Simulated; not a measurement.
Input

```
crystal:
  lattice:
    - [4.24251271, 0.0, 0.0]
    - [0.0, 4.24251271, 0.0]
    - [-2.121256355, -2.121256355, 5.1166793676]
  atoms:
    - { symbol: Sr, position: [0.0, 0.0, 0.0] }
    - { symbol: Cu, position: [0.75, 0.25, 0.5] }
    - { symbol: Cu, position: [0.25, 0.75, 0.5] }
    - { symbol: Ge, position: [0.6269779, 0.6269779, 0.2539558] }
    - { symbol: Ge, position: [0.3730221, 0.3730221, 0.7460442] }
basis:
  ecutwfc: 420
  fft_grid_basis: typed
kpoints:
  mp_grid: { grid: [10, 10, 10] }
hamiltonian:
  xc: pbe
  pseudopotentials: { kind: paw }
scf:
  occupations: { method: gaussian, width: 0.05 }
  n_extra_bands: 6
output:
  forces: true
  stress: false
  eigenvalues: true
  bader: false
  write_density: false
  volumetric_format: npy
  band_densities:
    - { e_range: [-0.25, 0.25] }
    - { e_range: [-1.2, 0.0] }
    - { e_range: [0.0, 1.2] }
    - { e_range: [-5.16, -3.43] }
    - { e_range: [-3.43, -1.71] }
    - { e_range: [-10.85, -7.29] }
    - { e_range: [-17.03, -16.74] }
  dos:
    e_range: [-30, 8]
    de: 0.02
    method: { smearing: { sigma: 0.03, scheme: gaussian } }
    projected: { site_lists: { Cu: [Cu], Ge: [Ge], Sr: [Sr] } }
checkpoint:
  read: start.run
  write: ck
  compress: false
  write_wavefunctions: false
  write_every: 100000
```

Command:

```sh
dft run input.yaml --threads 2 --pin off --max-ram 4096MiB --backend cpu --events-out ev --progress --plain --runs-dir out
```

The picture shows the conventional cell (a = 4.24 Å, b = 4.24 Å, c = 10.23 Å, α = 90.00°, β = 90.00°, γ = 90.00°).

Space group I4/mmm; the calculation finds a residual pressure of about 2 GPa at this fixed cell. The cell comes from a database of computed structures, not from a measurement.

Theory: DFT PBE, scalar-relativistic, plane waves, PAW.

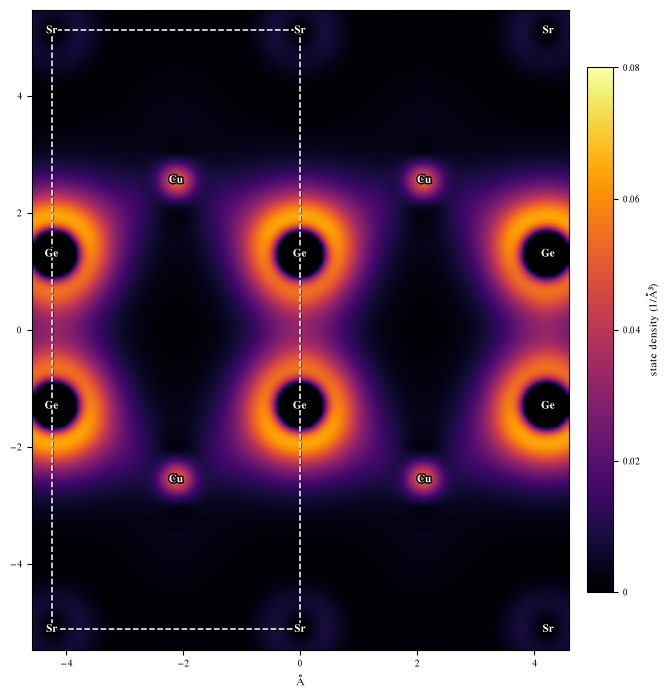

SrCu2Ge2. Density of the Kohn–Sham states from −10.8 to −7.3 eV about the Fermi level (a separate group of bands), scaled to one electron a cell: a map on the (100) plane of the conventional cell.

In a PAW calculation such maps are meaningful between the atoms, not at the nuclei.

**Describe these states.**

Löwdin projections on the PAW files' atomic orbitals give Ge 4s (65 %), Cu 4s (15 %) and Ge 4p (10 %). At the bottom of an sp band the diffuse p orbitals of such a set take a share of s-like charge between the atoms, so the p share there is overstated.
In space (atomic cells sized by Bader volumes) the density divides as Ge about 75 %, Cu about 20 % and Sr little.
The group holds 4 electrons when full, in the cell of the calculation (5 atoms).

Run times: of two timed runs behind this (inputs of 5 atoms), the shorter took 25 s of wall time and the longer 62 s, on 2 threads of Arm Neoverse N1. The hosts were shared, and the program was a development build.
